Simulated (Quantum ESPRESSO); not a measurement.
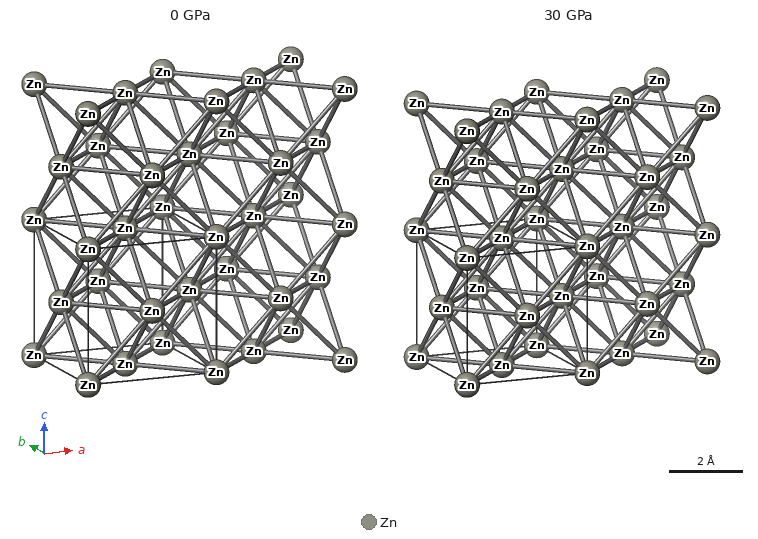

Crystalline Zn (set up in Fm-3m), relaxed (cell and atoms) at several target pressures. The picture shows the first and the last member. The picture is a ball-and-stick view of the conventional cell (4 times the calculation's cell), repeated 2 × 1 × 2 with one cell outlined, seen slightly off an axis. Lengths and directions refer to the drawn axes.

Computed with Quantum ESPRESSO 7.5: PBEsol, GBRV 1.5 PBEsol. Settings: plane-wave cutoff 870.8 eV; k-point mesh 12 × 12 × 12; occupations fermi-dirac; smearing width 0.05 eV; no spin polarisation.

| pressure (GPa) | volume (Å³/atom) | a (Å) |
| --- | --- | --- |
| 0 | 14.067 | 3.832 |
| 2 | 13.759 | 3.804 |
| 5 | 13.371 | 3.768 |
| 10 | 12.857 | 3.719 |
| 20 | ? | ? |
| 30 | 11.532 | 3.586 |

Q: Fill in the missing row.

A: Murnaghan's form V = V₀(1 + B′P/B₀)^(−1/B′), with V₀ = 14.067 Å³ from the row at zero pressure, fits the other rows with B₀ = 86.9 GPa and B′ = 5.14 (largest miss 0.006 Å³). At 20 GPa it gives 14.067 × (1 + 5.14 × 20/86.9)^(−1/5.14) = 12.085 Å³ per atom. The calculation gives 12.098 Å³/atom (a = 3.644 Å). The estimate is 0.013 Å³/atom too low. From the first member to the last: Zn–Zn 2.710 → 2.536 Å.

The whole series:

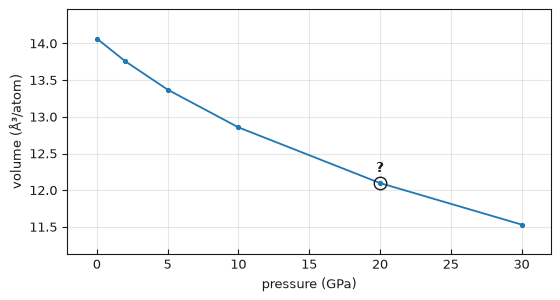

Whether another phase lies lower wasn't checked.

Cost: 6 timed runs behind this (PBEsol cell relaxation) needed 33 to 40 s of wall time each (median 37 s), on 2 MPI ranks of Arm Neoverse V2. Launch command: `OMP_NUM_THREADS=1 mpirun -n 2 pw.x -nk 2 -in pw.in > pw.out`. The hosts were shared with other jobs.
